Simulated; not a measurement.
## HfO2: single-point calculation (part 2 of 2)

Continued. System: HfO2 (P4₂/nmc, 24 atoms in the cell). Method: DFT PBE, scalar-relativistic, plane waves, PAW, no spin polarisation; cutoff 420 eV, 2×2×2 k-mesh, Gaussian smearing of 0.01 eV. The structure derives from a Materials Project entry. It belongs to a series of runs on one base structure; here: the perfect crystal in a cell of 24 atoms.

Geometry of the input (Å; fractional positions):
```
7.2086  0.0000  0.0000
0.0000  -7.2086  0.0000
-3.6043  3.6043  -5.2640
Hf -0.0000  -0.0000  0.5000
Hf -0.0000  0.5000  0.5000
Hf 0.5000  -0.0000  0.5000
Hf 0.5000  0.5000  0.5000
Hf 0.0000  0.5000  0.0000
Hf 0.0000  0.0000  0.0000
Hf 0.5000  0.5000  0.0000
Hf 0.5000  0.0000  0.0000
O  0.6534  0.9034  0.3067
O  0.6534  0.4034  0.3067
O  0.1534  0.9034  0.3067
O  0.1534  0.4034  0.3067
O  0.8466  0.0966  0.1933
O  0.8466  0.5966  0.1933
O  0.3466  0.0966  0.1933
O  0.3466  0.5966  0.1933
O  0.0966  0.3466  0.6933
O  0.0966  0.8466  0.6933
O  0.5966  0.3466  0.6933
O  0.5966  0.8466  0.6933
O  0.9034  0.1534  0.8067
O  0.9034  0.6534  0.8067
O  0.4034  0.1534  0.8067
O  0.4034  0.6534  0.8067
```

### Output, continued
```
  k-point 0: bands = ["-45.9746", "-45.9634", "-45.9634", "-45.9634", "-45.9634", "-45.9614", "-45.9589", "-45.9589", "-14.9666", "-14.9666", "-14.9663", "-14.9489", "-14.9489", "-14.9489", "-14.9489", "-14.7157", "-14.7157", "-14.6906", "-14.6906", "-14.6462", "-14.6462", "-14.6462", "-14.6462", "-14.6361", "-14.6361", "-14.6065", "-14.5779", "-14.5779", "-14.5779", "-14.5779", "-14.5435", "-14.5435", "-3.5122", "-2.3907", "-2.3907", "-2.3907", "-2.3907", "-1.9984", "-1.8261", "-1.8261",
      "-1.7609", "-1.5459", "-1.5459", "-1.5024", "-1.5024", "-1.5024", "-1.5024", "-1.2807", "4.1336", "4.1336", "4.1336", "4.1336", "4.1359", "4.1359", "4.1378", "4.1378", "4.1397", "4.1397", "4.1426", "4.1426", "4.1426", "4.1426", "4.1437", "4.1490", "4.1490", "4.1499", "4.1499", "4.1557", "4.1557", "4.1557", "4.1557", "4.1588", "4.1588", "4.1618", "4.1618", "4.1685", "4.1737", "4.1737", "4.1737", "4.1737",
      "4.1755", "4.1786", "4.1786", "4.1786", "4.1786", "4.1800", "4.1800", "4.1820", "4.1820", "4.1902", "4.1939", "4.1939", "4.1966", "4.1975", "4.1975", "4.1975", "4.1975", "4.2144", "4.2144", "4.2144", "4.2144", "4.2229", "4.2229", "4.3442", "8.8890", "8.8890", "9.3013", "9.7975", "10.0133", "10.0133", "10.5610", "10.5610", "10.5610", "10.5610", "10.9414", "10.9414", "10.9414", "10.9414", "11.5212", "11.5212",
      "11.5802", "11.5802", "11.5802", "11.5802", "11.6272", "11.6272", "11.8266", "11.8266", "12.5498", "12.5498", "12.5498", "12.5498", "12.9916", "12.9916", "12.9916", "12.9916", "13.0209", "13.0209", "13.3318", "13.3318", "13.4714", "13.4714", "13.4714", "13.4714", "13.5779", "13.6216", "13.6216", "13.7334", "13.7334", "14.2052", "14.2932", "14.2932", "19.0277", "19.0473", "19.5187", "19.5187", "19.5187", "19.5187", "19.9130", "19.9130",
      "19.9130", "19.9130", "20.0979", "20.0979", "20.1963", "20.3467", "20.3467", "20.3709", "20.7010", "21.3279", "21.3279", "21.5450", "21.5450", "21.5450", "21.5450", "21.6771"]
  k-point 1: bands = ["-45.9680", "-45.9680", "-45.9634", "-45.9634", "-45.9634", "-45.9634", "-45.9589", "-45.9589", "-14.8603", "-14.8603", "-14.8603", "-14.8603", "-14.8431", "-14.8431", "-14.8431", "-14.8431", "-14.7934", "-14.7934", "-14.7393", "-14.7393", "-14.7393", "-14.7393", "-14.6918", "-14.6918", "-14.5923", "-14.5923", "-14.5876", "-14.5876", "-14.5781", "-14.5781", "-14.5781", "-14.5781", "-2.7130", "-2.7130", "-2.2615", "-2.2615", "-2.2615", "-2.2615", "-1.6822", "-1.6822",
      "-1.6822", "-1.6822", "-1.6340", "-1.6340", "-1.6189", "-1.6189", "-1.6189", "-1.6189", "4.1331", "4.1331", "4.1363", "4.1363", "4.1363", "4.1363", "4.1393", "4.1393", "4.1429", "4.1429", "4.1487", "4.1487", "4.1487", "4.1487", "4.1510", "4.1510", "4.1510", "4.1510", "4.1520", "4.1520", "4.1520", "4.1520", "4.1523", "4.1523", "4.1561", "4.1561", "4.1591", "4.1591", "4.1693", "4.1693", "4.1693", "4.1693",
      "4.1773", "4.1773", "4.1780", "4.1780", "4.1780", "4.1780", "4.1793", "4.1793", "4.1893", "4.1893", "4.1962", "4.1962", "4.1962", "4.1962", "4.2048", "4.2048", "4.2048", "4.2048", "4.2126", "4.2126", "4.2126", "4.2126", "4.2457", "4.2457", "10.0253", "10.0253", "10.0698", "10.0698", "10.0851", "10.0851", "10.0851", "10.0851", "10.4720", "10.4720", "10.8312", "10.8312", "11.1487", "11.1487", "11.2650", "11.2650",
      "11.2650", "11.2650", "11.4269", "11.4269", "11.4269", "11.4269", "11.7251", "11.7251", "12.2852", "12.2852", "12.2852", "12.2852", "12.5320", "12.5320", "12.5320", "12.5320", "12.9031", "12.9031", "12.9993", "12.9993", "12.9993", "12.9993", "13.6417", "13.6417", "14.1970", "14.1970", "14.1970", "14.1970", "14.2829", "14.2829", "14.3568", "14.3568", "19.4036", "19.4036", "19.4036", "19.4036", "19.6471", "19.6471", "19.9588", "19.9588",
      "20.1748", "20.1748", "20.3709", "20.3709", "20.3709", "20.3709", "20.5964", "20.5964", "21.4450", "21.4450", "21.4450", "21.4450", "21.5394", "21.5394", "21.5394", "21.5394"]
  k-point 2: bands = ["-45.9690", "-45.9690", "-45.9624", "-45.9624", "-45.9611", "-45.9611", "-45.9611", "-45.9611", "-14.8990", "-14.8990", "-14.8990", "-14.8990", "-14.8955", "-14.8955", "-14.7582", "-14.7582", "-14.7246", "-14.7246", "-14.7246", "-14.7246", "-14.7191", "-14.7191", "-14.6542", "-14.6542", "-14.6542", "-14.6542", "-14.6095", "-14.6095", "-14.6072", "-14.6072", "-14.5607", "-14.5607", "-2.8910", "-2.8910", "-2.0937", "-2.0937", "-1.9919", "-1.9919", "-1.9919", "-1.9919",
      "-1.7476", "-1.7476", "-1.6387", "-1.6387", "-1.6387", "-1.6387", "-1.4621", "-1.4621", "4.1326", "4.1326", "4.1359", "4.1359", "4.1359", "4.1359", "4.1415", "4.1415", "4.1422", "4.1422", "4.1422", "4.1422", "4.1436", "4.1436", "4.1494", "4.1494", "4.1533", "4.1533", "4.1533", "4.1533", "4.1559", "4.1559", "4.1648", "4.1648", "4.1648", "4.1648", "4.1680", "4.1680", "4.1722", "4.1722", "4.1728", "4.1728",
      "4.1728", "4.1728", "4.1757", "4.1757", "4.1778", "4.1778", "4.1815", "4.1815", "4.1898", "4.1898", "4.1900", "4.1900", "4.1900", "4.1900", "4.1951", "4.1951", "4.2003", "4.2003", "4.2103", "4.2103", "4.2103", "4.2103", "4.2659", "4.2659", "9.7700", "9.7700", "9.9358", "9.9358", "9.9358", "9.9358", "10.2466", "10.2466", "10.4770", "10.4770", "10.9443", "10.9443", "10.9443", "10.9443", "11.1080", "11.1080",
      "11.1933", "11.1933", "11.1933", "11.1933", "11.3456", "11.3456", "11.6079", "11.6079", "12.5680", "12.5680", "13.0102", "13.0102", "13.0102", "13.0102", "13.0267", "13.0267", "13.1109", "13.1109", "13.4353", "13.4353", "13.4353", "13.4353", "13.4763", "13.4763", "13.5064", "13.5064", "13.8367", "13.8367", "13.8367", "13.8367", "14.0492", "14.0492", "19.5152", "19.5152", "19.7157", "19.7157", "19.8803", "19.8803", "19.8803", "19.8803",
      "20.0685", "20.0685", "20.1570", "20.1570", "20.1570", "20.1570", "20.2324", "20.2324", "21.5611", "21.5611", "21.5611", "21.5611", "21.7846", "21.7846", "22.1716", "22.1716"]
  k-point 3: bands = ["-45.9667", "-45.9667", "-45.9634", "-45.9634", "-45.9634", "-45.9634", "-45.9601", "-45.9601", "-14.8399", "-14.8399", "-14.8380", "-14.8380", "-14.8380", "-14.8380", "-14.8097", "-14.8097", "-14.7652", "-14.7652", "-14.7194", "-14.7194", "-14.7194", "-14.7194", "-14.6782", "-14.6782", "-14.6435", "-14.6435", "-14.6219", "-14.6219", "-14.6219", "-14.6219", "-14.6205", "-14.6205", "-2.5906", "-2.5906", "-2.2242", "-2.2242", "-2.2242", "-2.2242", "-1.7892", "-1.7892",
      "-1.7664", "-1.7664", "-1.6522", "-1.6522", "-1.6522", "-1.6522", "-1.5567", "-1.5567", "4.1292", "4.1292", "4.1361", "4.1361", "4.1361", "4.1361", "4.1374", "4.1374", "4.1435", "4.1435", "4.1435", "4.1435", "4.1500", "4.1500", "4.1520", "4.1520", "4.1585", "4.1585", "4.1593", "4.1593", "4.1593", "4.1593", "4.1624", "4.1624", "4.1665", "4.1665", "4.1675", "4.1675", "4.1716", "4.1716", "4.1716", "4.1716",
      "4.1743", "4.1743", "4.1753", "4.1753", "4.1787", "4.1787", "4.1787", "4.1787", "4.1885", "4.1885", "4.1896", "4.1896", "4.1896", "4.1896", "4.1906", "4.1906", "4.2032", "4.2032", "4.2149", "4.2149", "4.2149", "4.2149", "4.2411", "4.2411", "9.7503", "9.7503", "10.2106", "10.2106", "10.2898", "10.2898", "10.2898", "10.2898", "10.3758", "10.3758", "10.6209", "10.6209", "10.7344", "10.7344", "10.7344", "10.7344",
      "10.9291", "10.9291", "11.8737", "11.8737", "11.8737", "11.8737", "12.1669", "12.1669", "12.1669", "12.1669", "12.3569", "12.3569", "12.3586", "12.3586", "12.4091", "12.4091", "13.1472", "13.1472", "13.1472", "13.1472", "13.3920", "13.3920", "13.8230", "13.8230", "13.8230", "13.8230", "13.9588", "13.9588", "14.1602", "14.1602", "14.3143", "14.3143", "19.7740", "19.7740", "19.7740", "19.7740", "19.8939", "19.8939", "19.9116", "19.9116",
      "20.0833", "20.0833", "20.1094", "20.1094", "20.2897", "20.2897", "20.2897", "20.2897", "21.7774", "21.7774", "22.0245", "22.0245", "22.0245", "22.0245", "22.1901", "22.1901"]
```

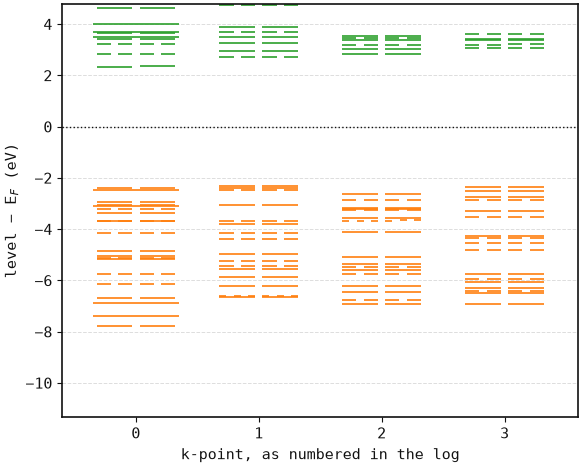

*Kohn–Sham levels near the Fermi level (dotted) at the few k-points that the log prints; levels within 0.02 eV of each other stand side by side.*

Among these points the highest filled and lowest empty levels are 4.67 eV apart, which is the gap on the mesh.

Run time: a run of the PBE single point behind this (24 atoms in its input) took 4.2 s of wall time on 4 threads of Intel Xeon Platinum 8259CL (Skylake/Cascade Lake), with a peak memory of 1.1 GiB. The command was `dft run input.yaml --threads 4 --pin off --max-ram 10240MiB --backend cpu --events-out ev --progress --plain --runs-dir out`. The host was shared with other jobs. The program was a development build.
